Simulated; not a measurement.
Input of the run:

```
crystal:
  lattice:
    - [0.0, 2.8389251756, 2.8389251756]
    - [2.8389251756, 0.0, 2.8389251756]
    - [2.8389251756, 2.8389251756, 0.0]
  atoms:
    - { symbol: Al, position: [0.0, 0.0, 0.0] }
    - { symbol: As, position: [0.25, 0.25, 0.25] }
kpoints:
  mp_grid: { grid: [8, 8, 8] }
  band_path:
    path:
      - [[0.0, 0.0, 0.0], [-0.5, -0.5, 0.0], [-0.375, -0.375, 0.25]]
      - [[-0.375, 0.0, 0.375], [0.0, 0.0, 0.0], [0.0, 0.0, 0.5], [-0.5, -0.25, 0.25], [-0.5, -0.5, 0.0]]
    npoints: 10
hamiltonian:
  xc: pbe
scf:
  occupations: { method: fermi_dirac, width: 0.02 }
  n_extra_bands: 4
output:
  forces: true
  stress: true
  eigenvalues: true
```

System: zincblende AlAs, space group F-43m (No. 216), 2 atoms in the primitive cell, relaxed with r2SCAN.

Level of theory: PBE, built-in PAW set, no spin polarisation, no spin-orbit coupling, 8×8×8 k mesh, 420 eV cutoff.

Predict the main features of the band structure and density of states. The path is Γ–X–U|K–Γ–L–W–X.

A semiconductor. The gap along this path is 1.46 eV and indirect, from the valence-band top at Γ to the conduction-band bottom at X; the smallest direct gap is 1.98 eV, at Γ. Three bands meet at the valence-band top at Γ: it is triply degenerate (spin aside). The direct gaps are 3.61 eV at X, 1.98 eV at Γ and 2.93 eV at L.

Spin-orbit coupling is left out, which matters for As. LDA, GGA and most meta-GGA functionals understate gaps.

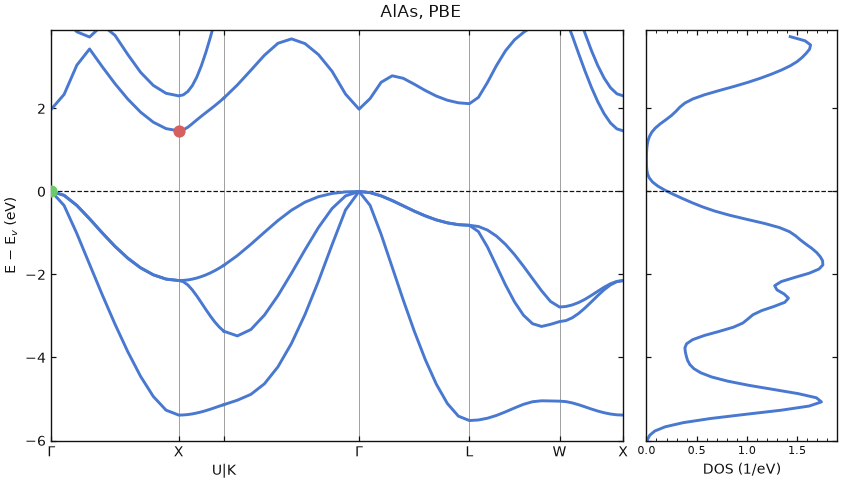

Band structure and density of states. Energies are counted from the top of the valence band. The DOS curve is built from the levels of the k mesh with Gaussians 0.55 eV wide, which also blur the band edges; ripples of that width can come from the mesh.

Run time: the PBE band structure behind this (2 atoms in its input) took 1.7 s on 2 threads (processor not recorded). Launch command: `dft run input.yaml --threads 2 --pin off --max-ram 2211MiB --backend cpu --events-out ev --progress --plain --runs-dir out`. The program was a development build.
